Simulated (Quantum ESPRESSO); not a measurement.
Run report: GaN, band-structure run (part 3 of 3)

GaN (P6₃mc, 4 atoms in the cell); Kohn-Sham DFT of a periodic cell, PBE, spin-orbit coupling, PseudoDojo 0.4 FR PBE standard, no spin polarisation (Quantum ESPRESSO 7.5); cutoff 1142.88 eV, 10×10×5 k-mesh, fermi-dirac of 0.05 eV. The structure derives from an entry of the Crystallography Open Database.

Geometry of the input (Å; fractional positions):
```
3.1800  0.0000  0.0000
-1.5900  2.7540  0.0000
0.0000  0.0000  5.1660
Ga 0.6667  0.3333  0.5000
Ga 0.3333  0.6667  0.0000
N  0.6667  0.3333  0.8750
N  0.3333  0.6667  0.3750
```

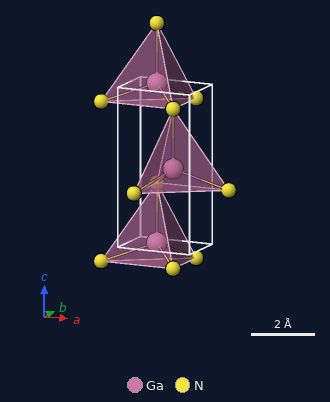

Fig. 1: The input geometry (polyhedral view of the cell of the calculation, seen slightly off an axis; polyhedra are completed across the faces of the cell). An atom can appear more than once, as a periodic image.

### The program's output, continued
```
    -4.2659  -4.2546  -4.2221  -4.1494  -2.9172  -2.9013  -2.7977  -2.7913
    -2.7727  -2.6326  -2.5544  -2.5187  -2.4339  -2.4253  -2.3768  -2.3584
    -2.3376  -2.3331  -2.2997  -2.2938  -0.8864  -0.8495  -0.5686  -0.5141
     4.9123   4.9163   5.1718   5.1798   5.9430   5.9493   7.8508   7.8622
     8.0140   8.0395   8.6768   8.7016  16.5129  16.5132  17.9007  17.9047
    18.6475  18.6489  18.9728  18.9797  20.1664  20.1903  20.3509  20.3641
    23.3847  23.4101  24.3720  24.4672

          k = 0.3994 0.6917 0.3278 (  3973 PWs)   bands (ev):

    -4.2285  -4.2265  -4.1829  -4.1515  -2.8950  -2.8859  -2.8028  -2.7984
    -2.7361  -2.6798  -2.5786  -2.5606  -2.4404  -2.4387  -2.3818  -2.3753
    -2.3267  -2.3256  -2.2969  -2.2961  -0.7848  -0.7778  -0.6452  -0.6171
     4.6073   4.6090   4.7365   4.7396   6.3995   6.4018   7.1440   7.1461
     8.9890   9.0078   9.2922   9.2969  17.1471  17.1522  17.1969  17.1970
    18.1703  18.1937  18.6786  18.6841  19.8167  19.8292  20.0097  20.0169
    23.9049  23.9175  24.5984  24.6317

     the Fermi energy is    11.9183 ev

!    total energy              =    -347.47054360 Ry
     estimated scf accuracy    <          1.8E-10 Ry
     smearing contrib. (-TS)   =      -0.00000000 Ry
     internal energy E=F+TS    =    -347.47054360 Ry

     The total energy is F=E-TS. E is the sum of the following terms:
     one-electron contribution =    -104.33044644 Ry
     hartree contribution      =      87.15121715 Ry
     xc contribution           =     -96.28436594 Ry
     ewald contribution        =    -234.00694837 Ry

     convergence has been achieved in  12 iterations

     Forces acting on atoms (cartesian axes, Ry/au):

     atom    1 type  1   force =     0.00000000    0.00000000   -0.00534062
     atom    2 type  1   force =    -0.00000000   -0.00000000   -0.00534062
     atom    3 type  2   force =     0.00000000   -0.00000000    0.00534062
     atom    4 type  2   force =    -0.00000000   -0.00000000    0.00534062

     Total force =     0.010681     Total SCF correction =     0.000001

     Computing stress (Cartesian axis) and pressure

          total   stress  (Ry/bohr**3)                   (kbar)     P=       75.85
   0.00046724   0.00000000   0.00000000           68.73        0.00        0.00
   0.00000000   0.00046724   0.00000000            0.00       68.73        0.00
  -0.00000000  -0.00000000   0.00061231           -0.00       -0.00       90.07

=------------------------------------------------------------------------------=
   JOB DONE.
=------------------------------------------------------------------------------=
```

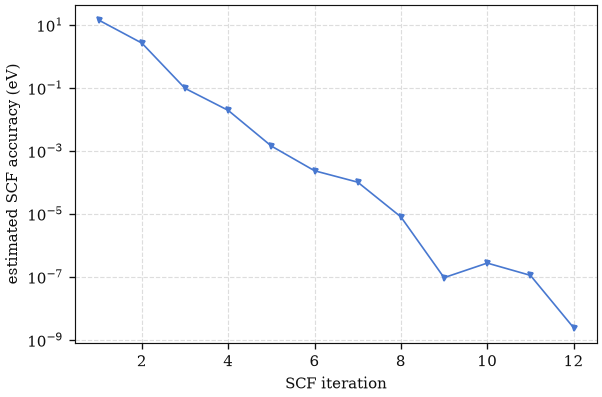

Fig. 2: Convergence of the self-consistent field: estimated SCF accuracy against the iteration. The field takes 12 iterations in all.

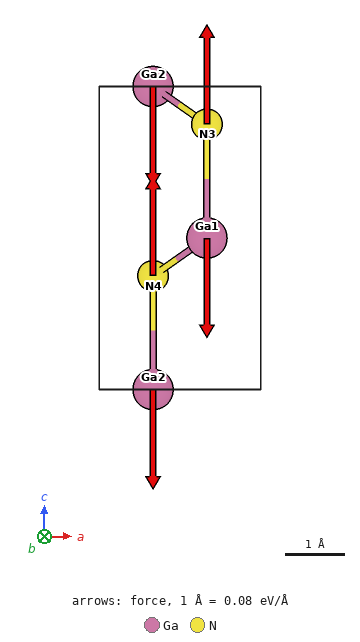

Fig. 3: Forces on the atoms as red arrows (ball-and-stick view of the cell of the calculation, along the b axis; atoms are numbered from 1 in the order of the input). The largest act on N3, N4 (0.14 eV/Å); Ga1, Ga2 (0.14 eV/Å). The geometry is not a stationary point of this energy.

Run time: the PBE band structure with spin-orbit coupling behind this (4 atoms in its input) took 11 min on one thread of Intel Xeon Platinum 8223CL (Skylake/Cascade Lake). The host was shared with other jobs.
